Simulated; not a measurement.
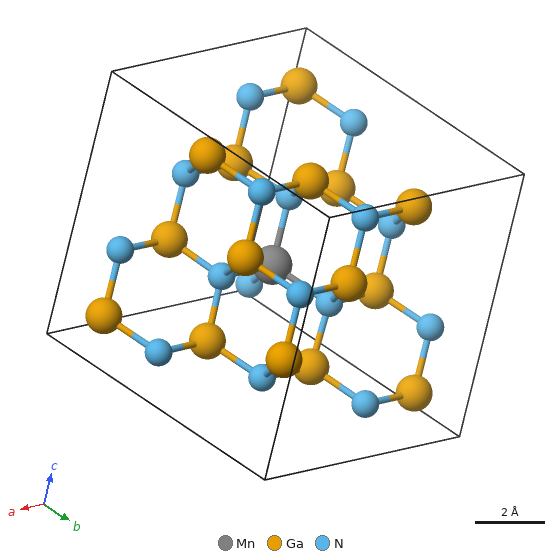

Crystal structure, ball-and-stick style, seen from a general direction. The edges of the supercell are marked. The host is GaN, in a cell of 32 sites, and the cell carries a charge of -1.

> Describe the defect.

Manganese on a gallium site (a substitutional impurity). It is bonded to four N in a tetrahedral arrangement at about 2.1 Å.

Computational set-up: DFT PBE, scalar-relativistic, plane waves, PAW, a cutoff energy of 420 eV, k-point mesh 2×2×2, Gaussian smearing of 0.01 eV, collinear spins.

> Is there a net moment in the defective cell?

Yes, a net moment of 5.0 μB per cell in this solution.

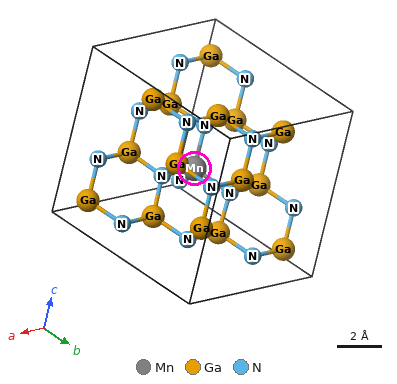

The same cell with a ring at the defect's site.

The atoms were relaxed in the host's cell with DFT PBE, scalar-relativistic, plane waves, PAW.

Run time: a run of the PBE relaxation behind this (32 atoms in its input) took 43 s of wall time on 4 threads of Arm Neoverse V1, with a peak memory of 1.6 GiB. The machine was shared, and the program was a development build.
